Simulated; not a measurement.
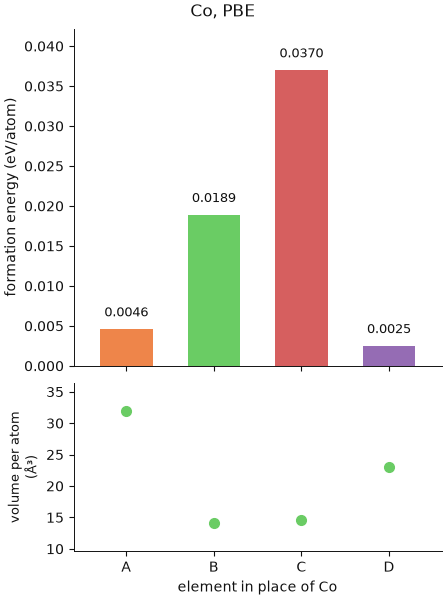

The figure shows the formation energies of the crystals made by putting other elements on the sites of Co, with the volume per atom below, for Co, space group P6_3/mmc (No. 194). The labels are replaced by letters. In alphabetical order the cases are: Cd; Ir; Pb; Rh.

Structure:
```xyz
4
Lattice="2.4916 0.0000 0.0000 -1.2458 2.1578 0.0000 0.0000 0.0000 8.0933" Properties=species:S:1:pos:R:3 pbc="T T T"
Co    0.0000    0.0000    0.0000
Co    0.0000    1.4385    2.0233
Co    0.0000    0.0000    4.0466
Co    1.2458    0.7193    6.0700
```

Calculation: elements put in turn on all sites of one element of the given relaxed cell, each crystal relaxed again keeping its symmetry; energy over elements is per atom, over the elements' standard states; plane waves with PAW datasets, Γ-centred k mesh; energies extrapolated to zero smearing. Level: PBE.

wave cutoff 420 eV.

Crystals with magnetic elements were run with spin.

> Which letter stands for which element in place of Co?

A: Pb (0.0046 eV/atom); B: Rh (0.0189 eV/atom); C: Ir (0.0370 eV/atom); D: Cd (0.0025 eV/atom).

Cost: 5 timed runs behind this (PBE cell relaxation; inputs of 4 atoms) took 52 s to 5.8 min of wall time each (median 65 s), on one thread of Arm Neoverse V2. Launch command: `dft run input.yaml --threads 1 --pin off --max-ram 2560MiB --backend cpu --events-out ev --progress --plain --runs-dir out`. The hosts were shared, and the program was a development build.
